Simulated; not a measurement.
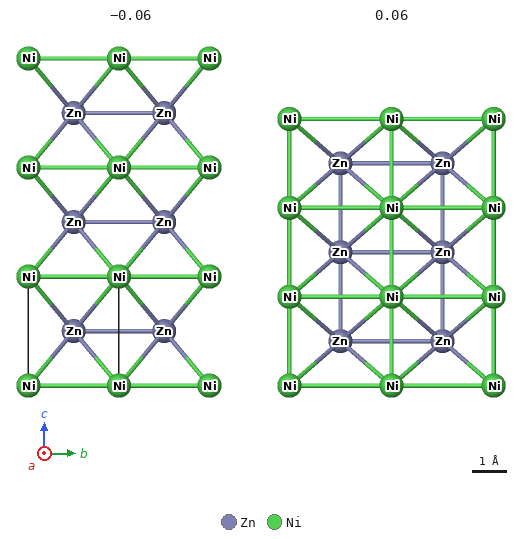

Solid ZnNi (set up in Pm-3m), under biaxial strain in the a–b plane (c relaxed, atoms fixed by symmetry), with energies (extrapolated to zero smearing) counted from the relaxed crystal, which is the row at zero. The picture shows the first and the last member. A ball-and-stick model of the cell of the calculation, repeated 1 × 2 × 3 with one cell outlined, seen along the a axis.

Computed with an electronic-structure code: DFT PBEsol, scalar-relativistic, plane waves, PAW. (plane-wave cutoff 420 eV; k-point mesh 14 × 14 × 14; occupations gaussian; smearing width 0.1 eV; no spin polarisation; force threshold 0.008 eV/Å)

```
strain  energy (meV/atom)  a (Å)  c (Å)
 −0.06             −16.17  2.671  3.217
 −0.04             −12.75  2.728  3.106
 −0.02                  ?      ?      ?
   0.0               0.00  2.842  2.842
  0.02              −2.19  2.898  2.731
  0.04               2.30  2.955  2.670
  0.06              18.09  3.012  2.623
```

**One row is withheld. What does the calculation give there?**

A parabola through three neighbouring rows (−0.06, −0.04, 0.0) gives, with Lagrange weights, (−0.3333)(−16.17) + (1.0000)(−12.75) + (0.3333)(0.00) = −7.36 meV/atom. The calculation gives −4.33 meV/atom (a = 2.785 Å, c = 2.985 Å). The estimate is 3.03 meV/atom too low. The miss is large: three rows don't fix the curve here, or the series isn't smooth. Both neighbours of the unstrained cell lie lower, so it is unstable to this strain at this level. From the first member to the last: Ni–Ni 3.217 → 2.623 Å, Zn–Zn 3.217 → 2.623 Å, Ni–Ni 2.671 → 3.012 Å.

The whole series:

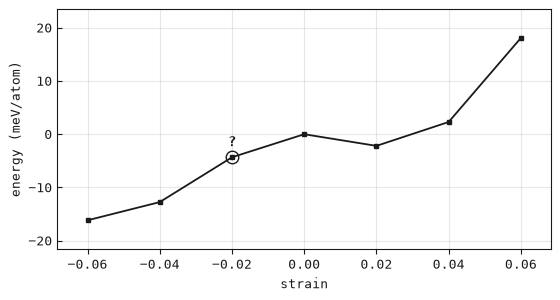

Wall time of the runs with 2 atoms in the input, where recorded: PBEsol single point, 1.4 s; PBEsol cell relaxation (6 runs), 53 to 80 s each. They ran on one thread (processor not recorded). Launch command of the longest: `dft run input.yaml --threads 1 --pin off --max-ram 1331MiB --backend cpu --events-out ev --progress --plain --runs-dir out`. This isn't a like-for-like benchmark. The program was a development build.
